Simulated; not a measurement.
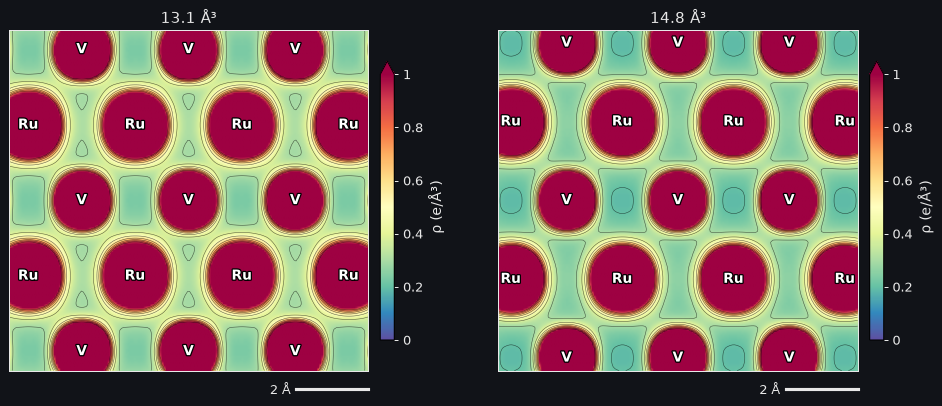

VRu. The valence electron density of cells scaled evenly to different volumes (given per atom above each panel), on the (011̄) plane of each (indices in the axes of the cell below), at one length scale and on one colour scale.

Spin-polarised.

These are results of DFT r2SCAN, scalar-relativistic, plane waves, PAW, not measurements.

Core electrons are frozen (PAW), and the valence fields are smoothed inside the atomic spheres.

The largest cell:

```cif
data_structure
_symmetry_space_group_name_H-M 'P 1'
_symmetry_Int_Tables_number 1
_cell_length_a 3.0932
_cell_length_b 3.0932
_cell_length_c 3.0932
_cell_angle_alpha 90.000
_cell_angle_beta 90.000
_cell_angle_gamma 90.000
_cell_volume 29.59
loop_
_atom_site_label
_atom_site_type_symbol
_atom_site_fract_x
_atom_site_fract_y
_atom_site_fract_z
_atom_site_occupancy
V1 V 0.50000 0.50000 0.50000 1
Ru1 Ru 0.00000 0.00000 0.00000 1
```

| volume (Å³/atom) | V–Ru contact in the plane (Å) | ρ at its midpoint (e/Å³) | pressure (GPa) | largest moment (μB) | 
| --- | --- | --- | --- | --- |
| 13.05 | 2.569 | 0.398 | 8.1 | 0.86 | 
| 13.45 | 2.595 | ? | ? | ? | 
| 14.80 | 2.679 | 0.334 | −18.7 | 1.19 | 

Question: Estimate the missing row, and compare with the calculation.

Answer: Over the known rows ln ρ falls by 1.59 per Å of V–Ru distance (the line through the two), which gives 0.382 e/Å³ at 2.595 Å; the calculation gives 0.381 e/Å³. For the pressure, a straight line in volume between the neighbouring rows gives 2.0 GPa; the calculation gives 0.0, lower because pressure rises ever faster on compression. For the largest moment, a straight line in volume between the neighbouring rows gives 0.94 μB; the calculation gives 0.93.

Wall time of the runs with 2 atoms in the input: r2SCAN single point (2 runs), 38 to 42 s each; r2SCAN cell relaxation, 2 min. They ran on one thread of Arm Neoverse V1. Launch command: `dft run input.yaml --threads 1 --pin off --max-ram 2560MiB --backend cpu --events-out ev --progress --plain --runs-dir out`. Each time covers all that its run computed. The hosts were shared, and the program was a development build.
